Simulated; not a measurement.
SnO2: several calculations on one system

## 1. Relaxation

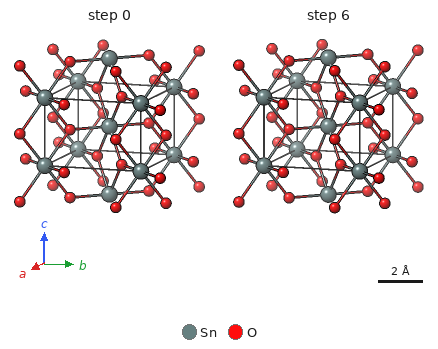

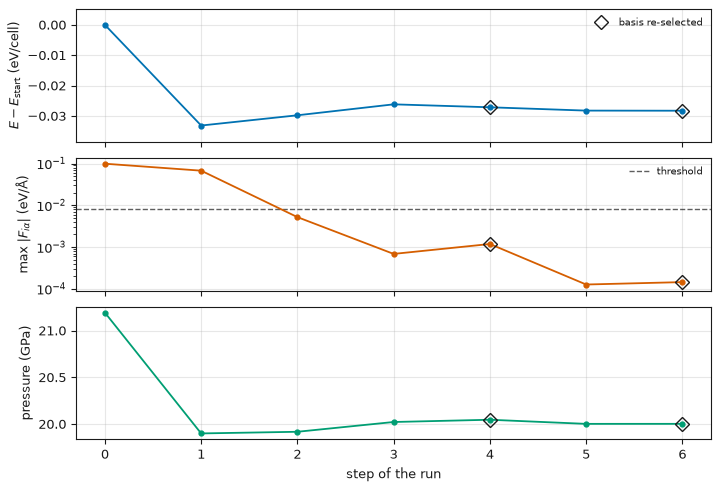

First and last geometry of a relaxation of solid SnO₂ (set up in P4_2/mnm), with the history of the run. The picture is a ball-and-stick view of the cell of the calculation, seen slightly off an axis.

Case: relaxed at 20 GPa.

All numbers below come from DFT PBE, scalar-relativistic, plane waves, PAW. Set-up: plane-wave cutoff 420 eV; k-point mesh 6 × 6 × 8; occupations gaussian; smearing width 0.02 eV; target pressure 20 GPa; no spin polarisation; cell and atoms relaxed; force threshold 0.008 eV/Å; at most 50 steps.

Question: Read the history and describe the run.

Answer: It converged. The atoms keep their places relative to the cell (all moves are under 0.005 Å). The drawn cell changes as follows: a = b 4.657 → 4.647 Å (−0.2 %), c 3.162 → 3.184 Å (+0.7 %); the volume changes by +0.3 %. Near-neighbour distances that change, for instance: O–Sn 2.034 → 2.042 Å, O–Sn 2.013 → 2.007 Å. The space group stays P4_2/mnm (No. 136). After 4 accepted moves (6 points after the start) the energy has fallen by 28.3 meV per cell of the calculation. With the target pressure of 20 GPa, the enthalpy E + pV changes by −4.9 meV per cell of the calculation. Largest force component: 0.099 eV/Å at the start, 0.00015 eV/Å at the end. Pressure: 21.19 GPa at the start and 20.00 GPa at the end. The SCF was repeated twice at an unchanged geometry on a basis and grid sized afresh for the cell, which shifted the energy by 1.0 meV per cell of the calculation at most.

## 2. Relaxation

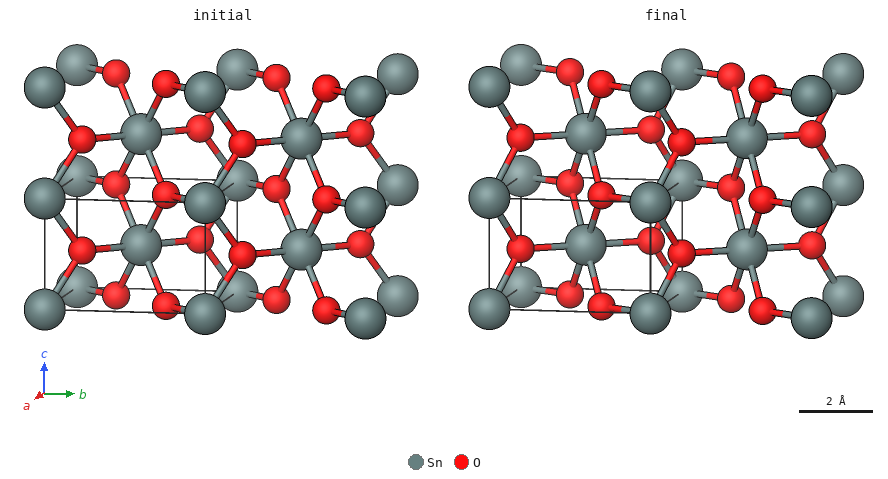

The structure of crystalline SnO2 (set up in P4_2/mnm) before (left) and after (right) a relaxation, at one scale.

A ball-and-stick model of the cell of the calculation, repeated 1 × 2 × 2 with one cell outlined, seen slightly off an axis.

Case: relaxed at 40 GPa.

Method: DFT PBE, scalar-relativistic, plane waves, PAW.

Input
```yaml
crystal:
  lattice:
    - [4.5380770101, 0.0, 0.0]
    - [0.0, 4.5384297043, 0.0]
    - [0.0, 0.0, 3.1096306174]
  atoms:
    - { symbol: Sn, position: [0.5, 0.5, 0.5] }
    - { symbol: Sn, position: [0.0, 0.0, 0.0] }
    - { symbol: O, position: [0.3053074733, 0.3054259035, 0.0] }
    - { symbol: O, position: [0.8053074733, 0.1945740965, 0.5] }
    - { symbol: O, position: [0.1946925267, 0.8054259035, 0.5] }
    - { symbol: O, position: [0.6946925267, 0.6945740965, 0.0] }
basis:
  ecutwfc: 420
kpoints:
  mp_grid: { grid: [6, 6, 10] }
hamiltonian:
  xc: pbe
scf:
  occupations: { method: gaussian, width: 0.02 }
output:
  forces: true
  stress: true
  eigenvalues: true
relax:
  adjacent_minimum: "off"
  f_tol: 0.008
  max_steps: 50
  cell: { stress_tol: 0.08, p_target: 40.0 }
```

Launched with:
```bash
dft run input.yaml --threads 1 --pin off --max-ram 2560MiB --backend cpu --events-out ev --progress --plain --runs-dir out
```

> Describe what moved and what it gained.

The largest moves relative to the cell, 0.31 Å, are those of O3, O4, O5 and O6. O3 goes along [−1 1 0]. Sn stays in place. The volume changes by −1.5 %, with a 4.538 → 4.443 Å (−2.1 %), b 4.538 → 4.560 Å (+0.5 %), c 3.110 → 3.113 Å (+0.1 %). Among the contacts that change: Sn1–O4 1.960 → 1.976 Å, Sn1–O3 1.994 → 2.009 Å. Bond angles that change, for instance: Sn1–O3–Sn2 128.8° → 125.5°, O3–Sn1–O4 90.0° → 92.3°, O3–Sn1–O5 90.0° → 87.7°. The space group (tolerance 0.01 Å) goes from P4_2/mnm (No. 136) to Pnnm (No. 58). Over 13 accepted moves (17 points after the start) the energy rises by 90.4 meV per cell of the calculation. With the target pressure of 40 GPa, the enthalpy E + pV changes by −0.154 eV per cell of the calculation. Largest force component: 0.14 eV/Å at the start, 0.0027 eV/Å at the end. The pressure goes from 42.71 to 39.94 GPa. The line search rejected the trial step at point 12 of the run, counted from 0. The SCF was repeated 3 times at an unchanged geometry on a basis and grid sized afresh for the cell, which shifted the energy by 6.8 meV per cell of the calculation at most.

## 3. A change

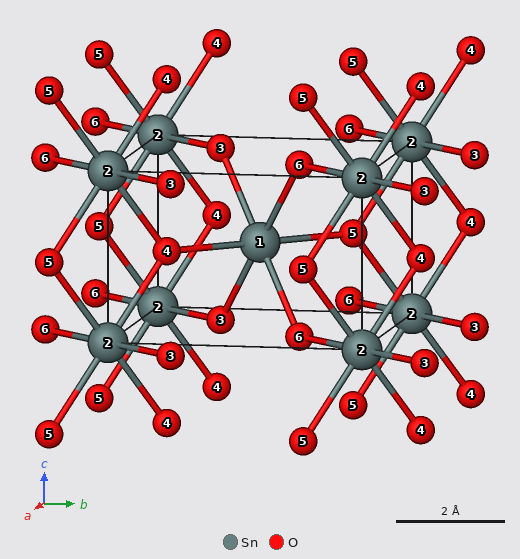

This is a crystal of SnO₂. A ball-and-stick model of the cell of the calculation, seen slightly off an axis.

These are results of an electronic-structure code, DFT PBE, scalar-relativistic, plane waves, PAW, not measurements. Settings: plane-wave cutoff 420 eV; k-point mesh 6 × 6 × 8; occupations gaussian; smearing width 0.02 eV; no spin polarisation.

Change: The crystal is put under a hydrostatic pressure of 10 GPa. Cell and atoms are relaxed at that pressure.

### What does the calculation give for the changed structure?

It costs 18.6 meV per atom. The pressure goes from 0.0 to 10.0 GPa. The drawn cell changes as follows: a 4.827 → 4.726 Å (−2.1 %), b 4.828 → 4.726 Å (−2.1 %), c 3.238 → 3.209 Å (−0.9 %); the volume changes by −5.0 %. The largest moves relative to the cell, 0.006 Å, are those of O3, O4, O5 and O6. O6 goes along [1 1 0]. Sn stays in place. Near-neighbour distances before and after: O–Sn 2.091 → 2.043 to 2.064 Å. The space group stays P4_2/mnm (No. 136).

Drawn alike, the variant:

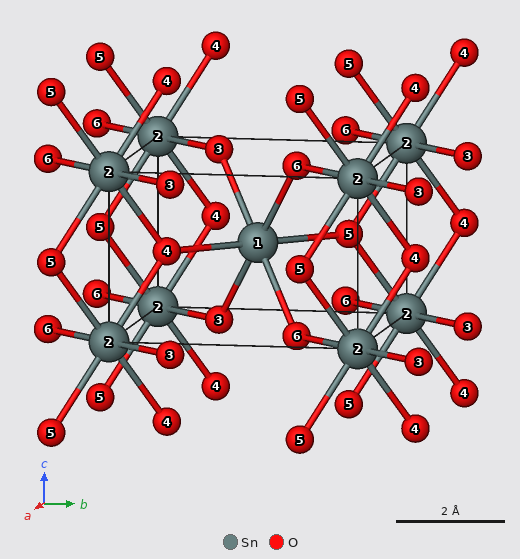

Run times: 4 of the runs behind this (inputs of 6 atoms) needed 39 s to 3.3 min of wall time each, on one thread of Arm Neoverse V1 or Intel Xeon 6975P-C (Granite Rapids). For example: PBE cell relaxation, 42 s. The hosts were shared with other jobs. The program was a development build.
